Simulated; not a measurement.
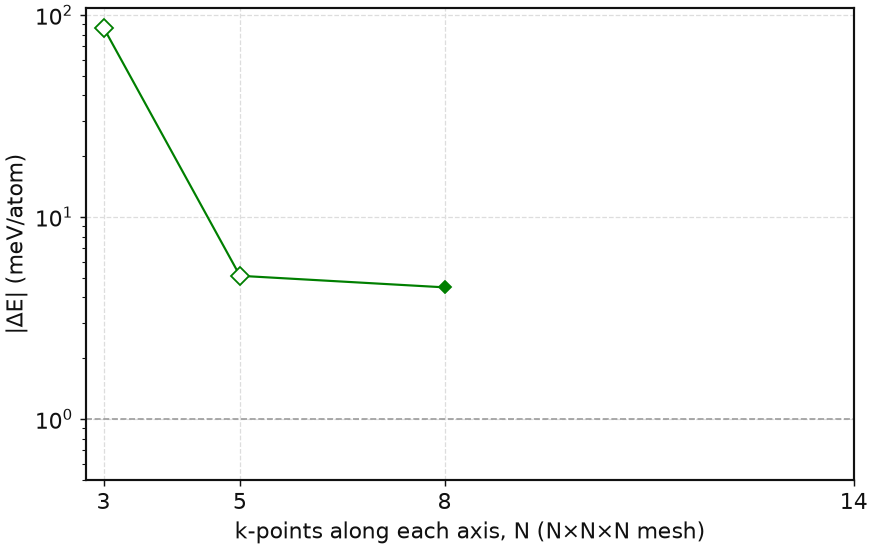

Convergence test: the k-point mesh is varied and all else is held.
- system: Rb (Im-3m, 1 atom in the cell)
- method: unnamed code, DFT, PBE, all-electron LAPW, scalar-relativistic; cutoff 56.89 eV, Fermi–Dirac smearing of 0.05 eV
ΔE is the free energy less its value at the densest setting, 14×14×14.
Dashed lines or grey bands mark the tolerance: 1 meV/atom.
On logarithmic panels, open markers lie below the reference value and filled ones above.

From which setting is the free energy converged to 1 meV/atom?

The free energy at the last setting but one, 8×8×8, is still more than 1 meV/atom from the densest setting's value, so the scan doesn't show it converged. It is off by 87 meV/atom at 3×3×3, 5.1 meV/atom at 5×5×5 and 4.5 meV/atom at 8×8×8.

Time and hardware: 4 timed runs behind this took 0.66 to 3.8 s of wall time each, on one thread (processor not recorded). The program was a development build.
